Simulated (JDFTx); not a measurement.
## Energy of SnAs along an even scaling of the cell

System: SnAs (2 atoms in the cell).
Method: Kohn-Sham DFT of a periodic cell, RPBE, PseudoDojo-SR-PBE-0.5-standard, no spin polarisation (JDFTx 1.7.0 (patched build)).

The 7 runs differ only in the geometry, by an even scaling of the cell at fixed fractional positions. The structure derives from an entry of the Crystallography Open Database.

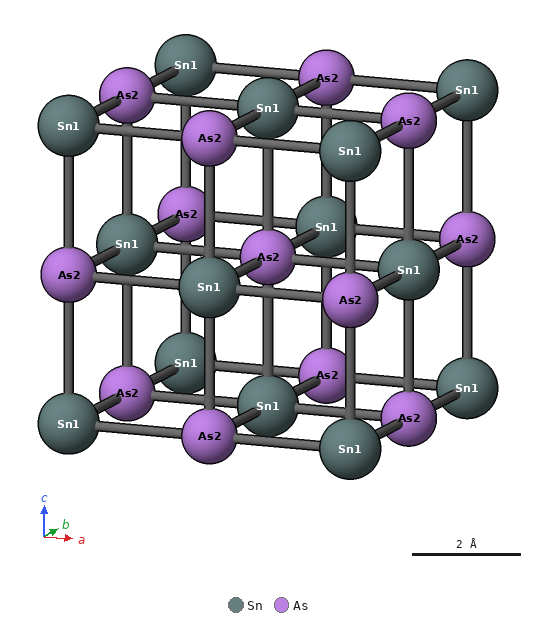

Figure 1. The structure of run 4 (ball-and-stick view of the cell 4 times as large as that of the calculation, set on its symmetry axes, seen slightly off an axis; atoms are numbered from 1 in the order of the input).

### Input of run 4
```
lattice Face-Centered Cubic 10.7355341140
coords-type Lattice
ion Sn     0.0000000000     0.0000000000     0.0000000000 1
ion As     0.5000000000     0.5000000000     0.5000000000 1

ion-species pseudo/Sn.upf
ion-species pseudo/As.upf
elec-cutoff 42 336
elec-ex-corr gga-x-rpbe gga-c-pbe
kpoint-folding 8 8 8
elec-smearing Fermi 0.0018374661
elec-n-bands 21
electronic-SCF nIterations 100 energyDiffThreshold 1e-09
electronic-minimize nIterations 30 energyDiffThreshold 1e-7
forces-output-coords Cartesian

dump-name run.$VAR
dump End Ecomponents EigStats BandEigs Kpoints Forces Stress ElecDensity Dtot KEdensity
```

Command:
```bash
jdftx -c 1 -i SnAs.in -o SnAs.out
```

Lattice vectors (Å) and fractional positions of run 4:
```
   0.000000    2.840500    2.840500
   2.840500    0.000000    2.840500
   2.840500    2.840500    0.000000
Sn  0.000000  0.000000  0.000000
As  0.500000  0.500000  0.500000
```

Run 2 has the same physical settings and fractional positions; its lattice vectors (Å) are:
```
   0.000000    2.802110    2.802110
   2.802110    0.000000    2.802110
   2.802110    2.802110    0.000000
```

### Results, with one run withheld

```csv
run,volume per atom (Å³),"free energy per atom, from the lowest run given (meV)",pressure (GPa)
1,21.543,121.53,12.99
2,22.002,?,?
3,22.460,60.18,8.63
4,22.918,38.16,6.79
5,23.377,21.11,5.15
6,23.835,8.50,3.66
7,24.294,0.00,2.29
```

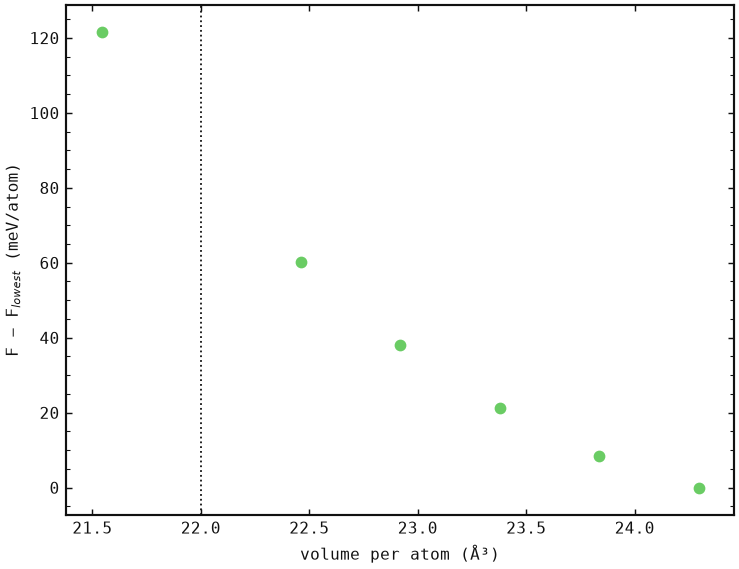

Figure 2. Free energy per atom of the runs given; the dotted line marks run 2.

What should run 2 give?

A cubic polynomial in V^(−2/3) (the Birch–Murnaghan form), fitted to the 6 runs given, misses them by at most 0.03 meV per atom. With x = V^(−2/3) − 0.12350 Å⁻², it reads F = 33.121 + 11079 x + 7.9005e+05 x² + 2.1117e+06 x³ (meV per atom). At run 2 it gives 87.74 meV per atom, and the run itself gives 87.73. The slope of the fit gives a pressure −dF/dV of 10.68 GPa there, and the run prints 10.67 GPa. The fit has no minimum inside this range.

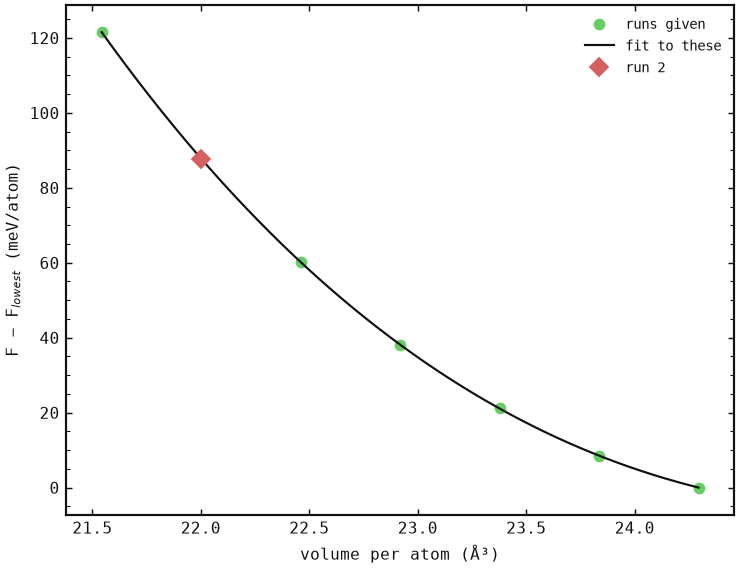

Figure 3. The fit and the withheld run.

### Some lines of the output (run 2)
```
[...]
unit cell volume = 296.949
     Etot =     -163.6349776916013639
        F =     -163.6352898173649351
	HOMO-LUMO gap: +0.001031
	Optical gap  : +0.046714 at state 1 ( [ +0.000000 +0.000000 +0.125000 ] spin 0 )
```

Run times: 7 timed runs behind this (RPBE equation of state; inputs of 2 atoms) took 2.3 to 2.5 min of wall time each (median 2.4 min), on one thread of Arm Neoverse V1. The hosts were shared with other jobs, which can slow a run.
